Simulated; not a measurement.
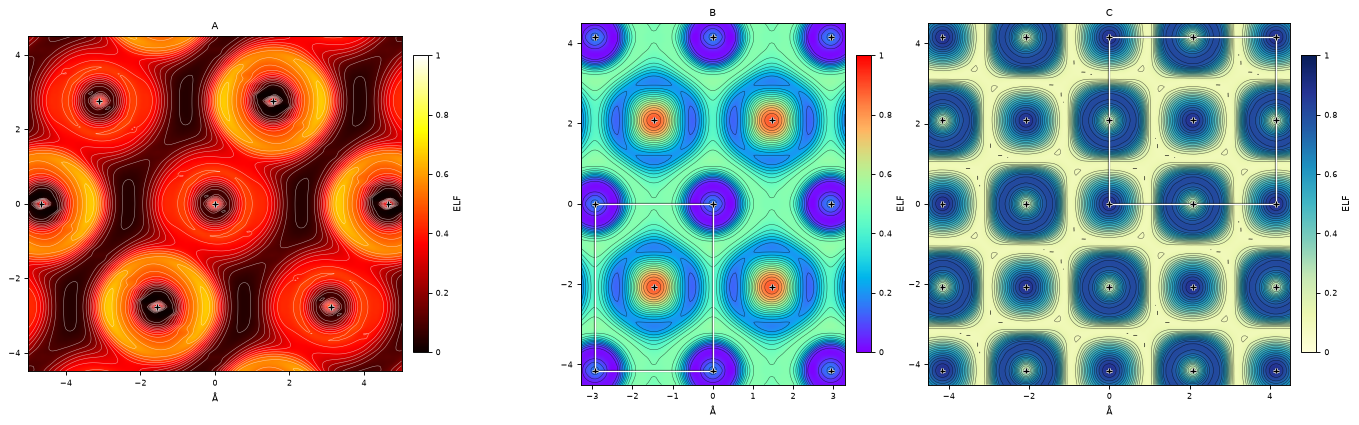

The electron localisation function of 3 systems, each on a plane through atoms (crosses mark nuclei in the plane).

Theory: DFT PBEsol, scalar-relativistic, plane waves, PAW.

System 1: BiTe, the (110) plane of the conventional cell. Space group R-3m; a structure from a database of computed crystals, not necessarily the ambient phase; changed on purpose from its base cell (volume × 0.97, shape and atoms relaxed); computed without spin polarisation.

System 2: FeO, the (001) plane of the conventional cell. Space group Fm-3m; changed on purpose from its base cell (volume × 0.94); computed pressure about 14 GPa in this cell; spin-polarised.

System 3: AlFe, the (101) plane of the conventional cell. Space group Pm-3m; changed on purpose from its base cell (volume × 1.10); computed pressure about −15 GPa in this cell; spin-polarised.

```xyz
2
Lattice="2.9368 0.0000 0.0000 0.0000 2.9368 0.0000 0.0000 0.0000 2.9368" Properties=species:S:1:pos:R:3 pbc="T T T"
Al    0.0000    0.0000    0.0000
Fe    1.4684    1.4684    1.4684
```

**Which map belongs to which system?**

Panel A is system 1, BiTe: the plane holds Bi and Te. Bi–Te (3.17 Å): the ELF peaks at about 0.60 in the valence shell of Te, 1.2 Å from its nucleus, and drops to about 0.35 between the two atoms. Panel B is system 3, AlFe: the plane holds Al and Fe. Al–Fe (2.54 Å): the ELF is about 0.40 at the midpoint. Panel C is system 2, FeO: the plane holds Fe and O. Fe–O (2.08 Å): the ELF peaks at about 0.80 in the valence shell of O, 0.6 Å from its nucleus, and is about 0.15 at the midpoint (no shared electron pair shows on this line).

Wall times with 2 atoms in the input: PBEsol single point (2 runs), 8.1 to 12 s each; PBEsol fixed-volume relaxation, 54 s. They ran on one thread of Arm Neoverse V1 or Arm Neoverse V2. Launch command: `dft run input.yaml --threads 1 --pin off --max-ram 2560MiB --backend cpu --events-out ev --progress --plain --runs-dir out`. Each time covers all that its run computed. The hosts were shared with other jobs. The program was a development build.
